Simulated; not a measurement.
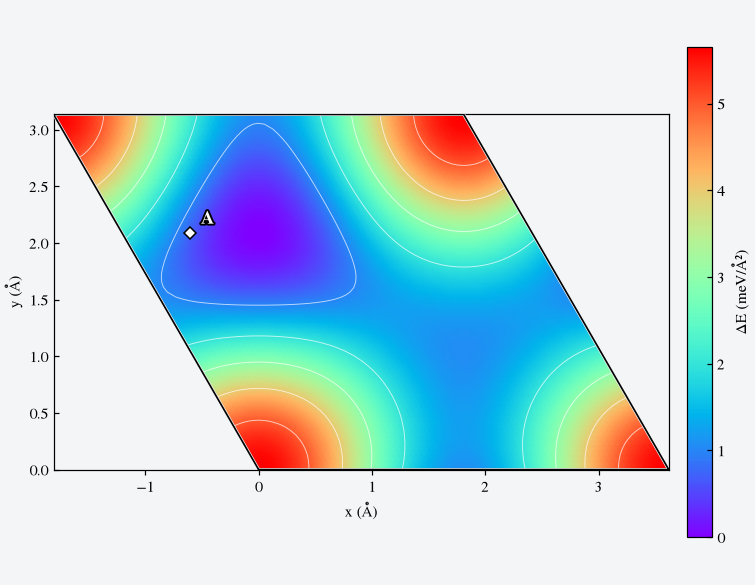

A bilayer of two HfS₂ sheets (1T type) (6 atoms in the cell). 
- The upper layer of a bilayer is slid over the lower one; relaxed at each slide: nothing; the origin of the map has S4 above S3; the distance between the facing planes is held at 3.24 Å.
- Places are given modulo a cell vector. The map is drawn in real space over the plane of the slide.
- The scan uses a 6 × 6 grid; 10 points were computed and 26 follow by symmetry.
- All energies are given in meV/Å² relative to the lowest grid point.
- At a held distance the lowest stacking need not be the one that binds best once the distance relaxes.
- Computed with an electronic-structure code, DFT PBE+D3(BJ), scalar-relativistic, plane waves, PAW. Settings: cutoff 420 eV, k-mesh 9×9×1, gaussian smearing 0.05 eV, no spin polarisation.

Drawn: a smooth colour map with a few white contour lines, the outline of one cell of the plane, the point A. Between grid points the surface is interpolated.

Is A at rest? If not, where is it pushed?

A, at (1/6, 4/6) of the cell vectors, is not a stationary point. The computed force is 0.027 eV/Å in the plane, pointing right in the picture (components 0.025 and −0.010 eV/Å, for the cell of 11.34 Å², or 2.3 meV/Å² for each Å).

PAW datasets: the set soft_1.

Timing: the run behind this (6 atoms in its input) took 7.8 min of wall time on one thread of Arm Neoverse V1. The command was `dft run input.yaml --threads 1 --pin off --max-ram 3072MiB --backend cpu --events-out ev --progress --plain --runs-dir out`. The host was shared, and the program was a development build.
